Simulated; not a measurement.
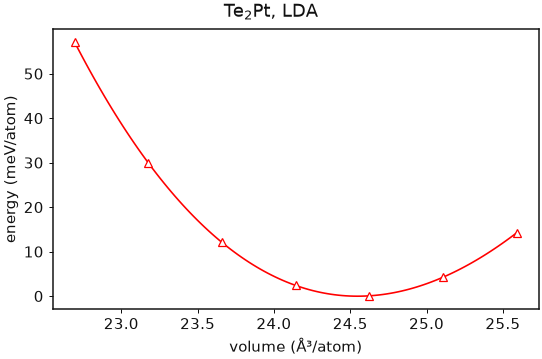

The picture above shows the energy against volume for Te₂Pt, space group P-3m1 (No. 164).

Starting cell:
```xyz
3
Lattice="4.0100 0.0000 0.0000 -2.0050 3.4728 0.0000 0.0000 0.0000 5.2010" Properties=species:S:1:pos:R:3 pbc="T T T"
Pt    0.0000    0.0000    0.0000
Te    2.0050    1.1576    3.9007
Te    0.0000    2.3152    1.3002
```

Calculation: plane-wave DFT, no spin polarisation; energies at scaled volumes of the given cell, shape and fractions fixed, counted from the fit's minimum, third-order Birch-Murnaghan fit. Level: LDA.

- k mesh: 8×8×5
- occupations: Fermi–Dirac
- smearing width: 0.05 eV
- potentials: built-in PAW
- wave cutoff: 420 eV
- density cutoff: 1680 eV

This calculation gives: equilibrium volume 24.55 Å³/atom and bulk modulus 112 GPa.

Now the level changes from LDA to PBEsol. What happens?

The equilibrium volume rises from 24.55 to 25.01 Å³/atom (+1.9 %) and the bulk modulus falls from 112 to 106 GPa (−5.4 %).

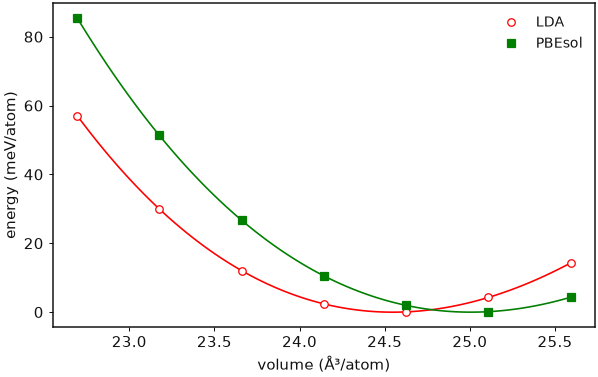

The two results together.

For both, limits of the calculation: spin-orbit coupling left out, heavy elements; the atomic fractions, and in a volume scan the shape, are frozen while scaling, which makes layered, chain and framework solids too stiff.

V0 and the bulk modulus come from third-order Birch–Murnaghan fits.

Wall-clock times with 3 atoms in the input: PBEsol single point (7 runs), 2.7 to 4.2 s each; LDA single point (7 runs), 3 to 4 s each; PBEsol equation of state, 22 s; LDA equation of state, 24 s. They ran on 2 threads of Intel Xeon at 2.7 GHz. This isn't a like-for-like benchmark. The hosts were shared with other jobs. The program was a development build.
